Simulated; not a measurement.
System: Te₂Pt, space group P-3m1 (No. 164).

Starting cell:
```
CELL_PARAMETERS angstrom
4.06579 0.00000 0.00000
-2.03290 3.52108 0.00000
0.00000 0.00000 5.11055
ATOMIC_POSITIONS crystal
Te 0.33333 0.66667 0.27081
Te 0.66667 0.33333 0.72919
Pt 0.00000 0.00000 0.00000
```

How it was computed, with an electronic-structure code: plane-wave density functional theory, PAW datasets, Gaussian smearing 0.05 eV: equation of state, the given zero-pressure cell scaled in volume with shape and atoms relaxed (as far as symmetry leaves them free). Level: BLYP with D3(BJ), no spin polarisation. The state reached is without moments.

- exact exchange fraction: 0
- fraction rule: fixed
- exchange screening: 0 1/Å
- wave cutoff: 420 eV
- k mesh: 8×8×6

V(given) is 24.39 Å³/atom.

Describe the result: the energy above the given cell and pressure against V/V(given). The V/V(given) takes the values 0.96, 0.98, 1.00, 1.02, 1.04.

The energy above the given cell is 10.56 meV/atom at V/V(given) 0.96 and 7.85 meV/atom at 1.04; the lowest computed point is at V/V(given) 1.00 (0.00 meV/atom). The pressure falls from 3.54 GPa at V/V(given) 0.96 to −2.52 GPa at 1.04, and changes sign near 1.00. The bulk modulus is 74.6 GPa. The bulk modulus pressure slope is 6.08.

```csv
V/V(given),energy above the given cell (meV/atom),pressure (GPa)
0.96,10.56,3.54
0.98,2.64,1.69
1.00,0.00,0.08
1.02,1.94,-1.34
1.04,7.85,-2.52
```

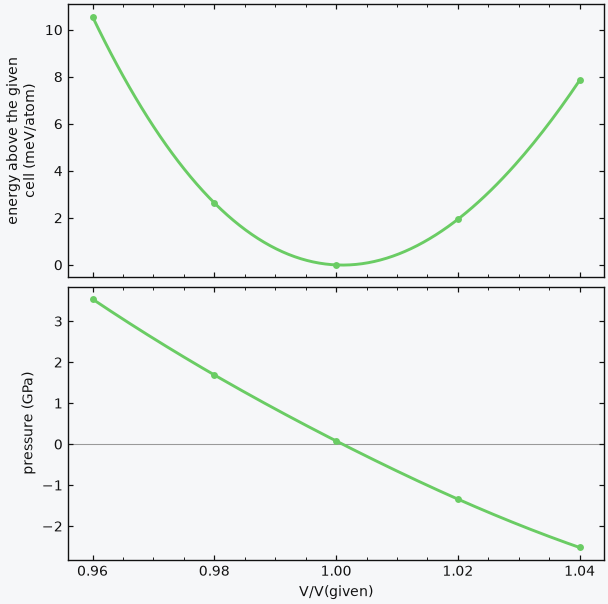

Limits of the calculation: no spin-orbit coupling, which matters for these elements.

Timing: 5 of the runs behind this (inputs of 3 atoms) needed 5.3 to 7.6 s of wall time each (median 5.8 s), on 4 threads of Arm Neoverse V2. Launch command: `dft run input.yaml --threads 4 --pin off --max-ram 8192MiB --backend cpu --events-out ev --progress --plain --runs-dir out`. The hosts were shared with other jobs. The program was a development build.
